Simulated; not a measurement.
**VSe2: densities and their changes**

Space group P-3m1; the calculation finds a residual pressure of about 4 GPa at this fixed cell; spin-polarised. Net moment 1.1 μB in the 3-atom cell of the calculation; not all magnetic orders were tried. r2SCAN tends to overestimate the moments of metals.

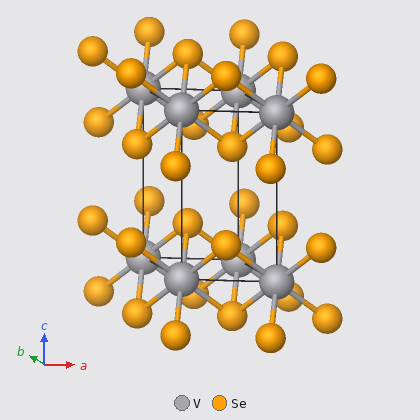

The conventional cell.

```
V Se
1.0
     3.35500    0.00000    0.00000
    -1.67750    2.90552    0.00000
     0.00000    0.00000    6.13400
V Se
1 2
Direct
  0.00000 0.00000 0.00000
  0.33333 0.66667 0.25000
  0.66667 0.33333 0.75000
```

Theory: DFT r2SCAN, scalar-relativistic, plane waves, PAW.

Core electrons are frozen (PAW), so the maps are meaningful between the atoms, not at the nuclei.

### 1. Bonding charge

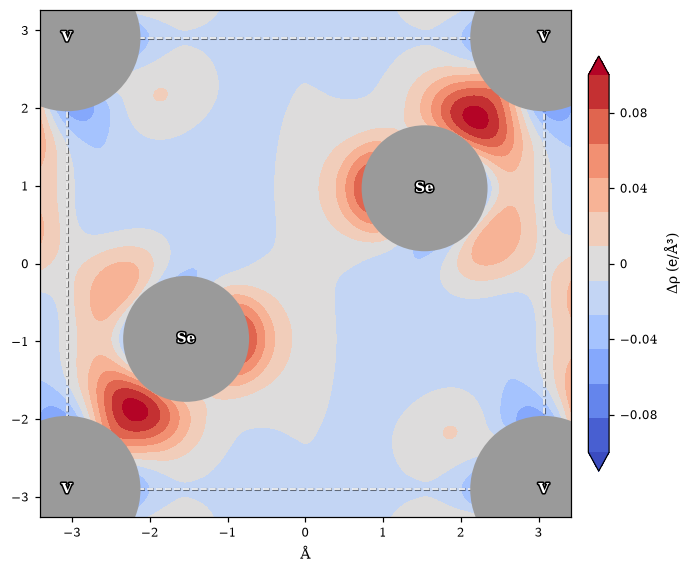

*Deformation density (self-consistent density less superposed neutral spherical atoms): a map on the (110) plane of the conventional cell, with grey discs over the atomic cores. Cores are masked to 0.9 Å (V) and 0.8 Å (Se).*

> Where does charge go when the atoms form this crystal?

Se–V (2.47 Å): Δρ is +0.1 e/Å³ at the midpoint, with a peak of 0.11 e/Å³ 1.1 Å from Se: bond charge of a polar bond. V–V (3.36 Å): Δρ is about zero at the midpoint (this contact isn't in the plane drawn). Over the whole cell, outside the masked cores, the largest gain, 0.11 e/Å³, lies 1.2 Å from a selenium nucleus and 1.3 Å from a vanadium one, and the largest loss lies at the edge of the masked core of V. In all about 0.19 e an atom is rearranged against the free atoms. Bader charges: V +1.39 and Se −0.70 e.

### 2. One group of states

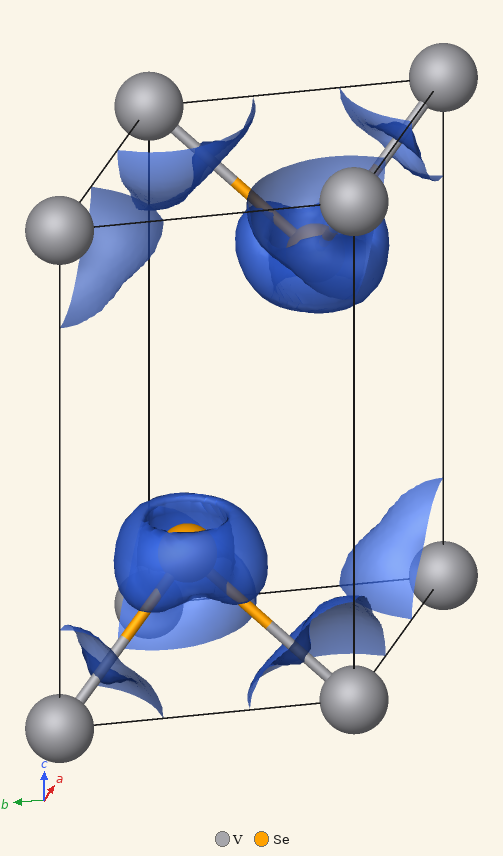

Density of the Kohn–Sham states from 0.0 to +1.2 eV about the Fermi level (the empty states just over the Fermi level), scaled to one electron a cell: blue surface at 0.02 1/Å³, in the conventional cell seen at an oblique angle.

> Describe these states.

Löwdin projections on the PAW files' atomic orbitals give V 3d (70 %) and Se 4p (25 %).
- In space (atomic cells sized by Bader volumes) the density divides as V about 65 % and Se about 35 %.
- It nearly vanishes midway along the shortest V–V contact.
- Its net spin polarisation is +39 % (up less down).
- Little of the density lies between the atoms' surroundings.

### 3. Another level of theory

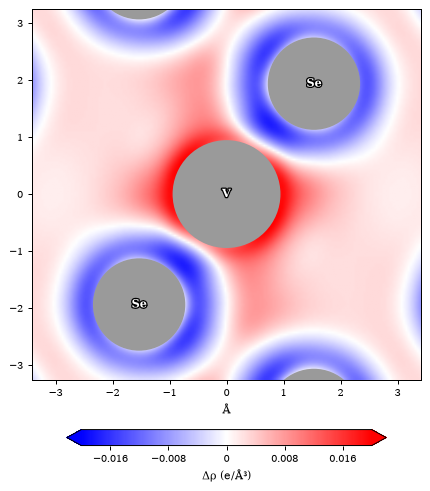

VSe2: difference of two self-consistent densities at the same geometry, ρ(LDA) − ρ(r2SCAN), on the (110) plane of the conventional cell. Grey discs cover the cores, where the PAW densities can't be compared. Cores are masked to 0.9 Å (V) and 0.8 Å (Se).

Both runs: unnamed code, scalar-relativistic, plane waves and PAW, cutoffs of 420 and 500 eV, same k-points and PAW files (made with PBE).

> How does the change of level move the electrons?

Against r2SCAN, and outside the masked cores, the largest gain lies at the edge of the masked core of V, and the largest loss, 0.018 e/Å³, lies 1.0 Å from a selenium nucleus and 1.5 Å from a vanadium one. Bader charges are V +1.39 and Se −0.70 e with r2SCAN and V +1.19 and Se −0.59 e with LDA. At this volume the pressure is 4 GPa with r2SCAN and −5 GPa with LDA. The integrated |spin density| goes from 1.7 to 0.5 μB in the cell of the calculation, and part of the map comes from this change.

### 4. Change of volume

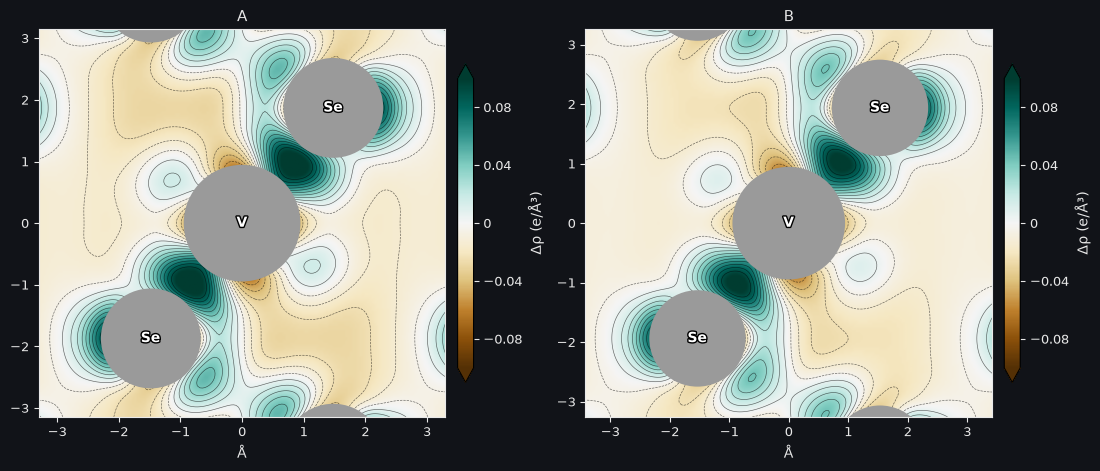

VSe2: deformation density on the (110) plane of the conventional cell at two volumes, with the same fractional coordinates and one colour scale. Grey discs cover the cores. Panel A has 90 % of the volume of panel B.

> What changes between the database cell and the scaled one?

From B to A, Se–V goes from 2.47 to 2.39 Å, and Δρ at its midpoint from +0.1 to +0.11 e/Å³. The pressure is 4 GPa in B and 16 GPa in A. Bader charges in B: V +1.39 and Se −0.70 e; in A: V +1.34 and Se −0.67 e. The rearranged charge is 0.19 e an atom in B and 0.20 e in A. The net moment is 1.07 μB a cell in B and 0.84 μB in A. The scaled cell isn't relaxed: forces reach 1.5 eV/Å.

### 5. Putting it together

Charge passes from V (Pauling electronegativity 1.63) to Se (2.55), the direction that the scale predicts; the Bader charges fall short of whole formal charges, as they usually do. The two pressures give a mean stiffness −ΔP/Δln V of about 119 GPa over this range, with the atoms held at their fractional positions.

Timing: 4 timed runs behind this (inputs of 3 atoms) took 47 s to 10 min of wall time each, on 2 threads of Arm Neoverse N1. Launch command: `dft run input.yaml --threads 2 --pin off --max-ram 4096MiB --backend cpu --events-out ev --progress --plain --runs-dir out`. The hosts were shared, and the program was a development build.
